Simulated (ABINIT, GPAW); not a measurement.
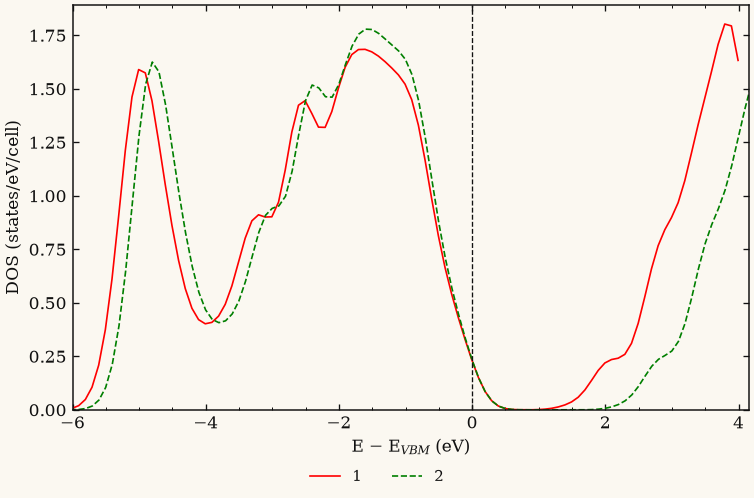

Total densities of states of zincblende AlP, space group F-43m, 2 atoms in the primitive cell (cubic a = 5.451 Å), by two methods on the same cell. The DOS curves are built from the levels of the k mesh with Gaussians 0.55 eV wide, which also blur the band edges; ripples of that width can come from the mesh. Each is counted from its own valence-band top.

Q: Which curve is which? The methods: TB-mBJ (ABINIT), PBE (GPAW).

A: 1 is PBE (GPAW); 2 is TB-mBJ (ABINIT). PBE (GPAW) gives a gap of 1.57 eV and TB-mBJ (ABINIT) gives a gap of 2.38 eV.

Settings. PBE (GPAW): GPAW PAW data sets (gpaw-data 1.2.1), no spin polarisation, no spin-orbit coupling, 8×8×8 k mesh, Fermi-Dirac smearing of 0.05 eV (GPAW). TB-mBJ (ABINIT): JTH PAW LDA v2.0, no spin polarisation, no spin-orbit coupling, 8×8×8 k mesh, 653 eV cutoff, Fermi-Dirac smearing of 0.05 eV (ABINIT 10.8.3 (patched build)).

Gaps are the smallest over all k points computed. The two runs differ in program as well. LDA, GGA and most meta-GGA functionals understate gaps. TB-mBJ (ABINIT): the constant c of TB-mBJ comes from the pseudo density here, which moves gaps by up to 0.3 eV between sets of potentials. TB-mBJ (ABINIT): the PAW data sets were made with another functional.

Wall times with 2 atoms in the input: PBE band structure in GPAW, 1.9 min on one thread of Intel Xeon Platinum 8488C (Sapphire Rapids). Time covers all that its run computed. The hosts were shared with other jobs.
